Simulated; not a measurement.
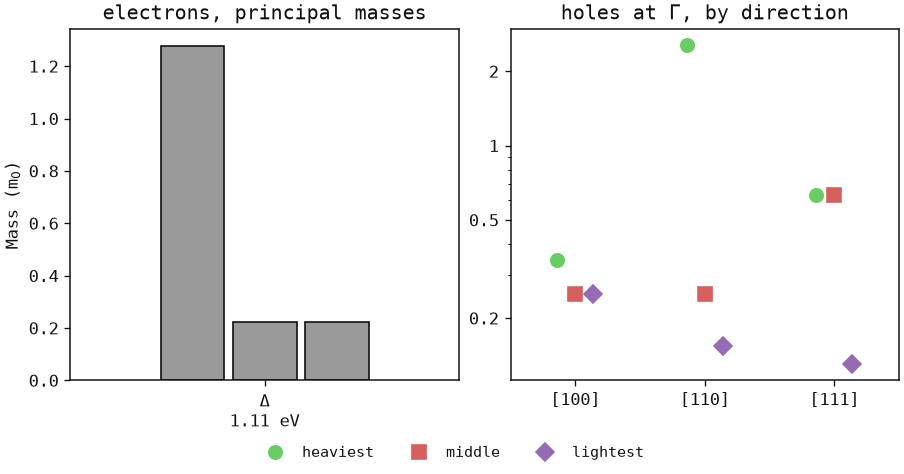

Effective masses at the band extrema of zincblende BP, space group F-43m (No. 216), 2 atoms in the primitive cell, in a cell relaxed beforehand (cubic a = 4.520 Å), in units of the free-electron mass, from finite differences of the levels. Left, the three principal masses of each conduction valley, with its energy above the valence top; right, the masses of the bands that meet at the valence top. Δ is the valley on the line from Γ to X.

Method: PBEsol, built-in PAW set, no spin polarisation, no spin-orbit coupling, 8×8×8 k mesh, 420 eV cutoff.

### What are the masses of the lowest valley?

It lies at Δ, 1.11 eV above the valence top, with one mass of 1.28 and two of 0.222. Its 6 equivalent valleys give a density-of-states mass N^(2/3) (m1 m2 m3)^(1/3) = 1.31, and averaged over them a conductivity mass 3/(1/m1 + 1/m2 + 1/m3) = 0.307.

### How do the hole masses depend on direction?

Along [100] 0.345, 0.251 and 0.251; along [110] 2.55, 0.251 and 0.154; along [111] 0.628, 0.628 and 0.13.

The PAW data sets were made with another functional. LDA, GGA and most meta-GGA functionals understate gaps. Without spin-orbit coupling the bands that meet at the top aren't the heavy and light holes of experiment. An understated gap makes light masses too light.

The run behind this (2 atoms in its input) needed 1.1 s on one thread of Intel Xeon Platinum 8488C (Sapphire Rapids), with a peak memory of 0.26 GiB. Launch command: `dft run input.yaml --threads 1 --pin off --max-ram 3072MiB --backend cpu --events-out ev --progress --plain --runs-dir out`. The host was shared, and the program was a development build.
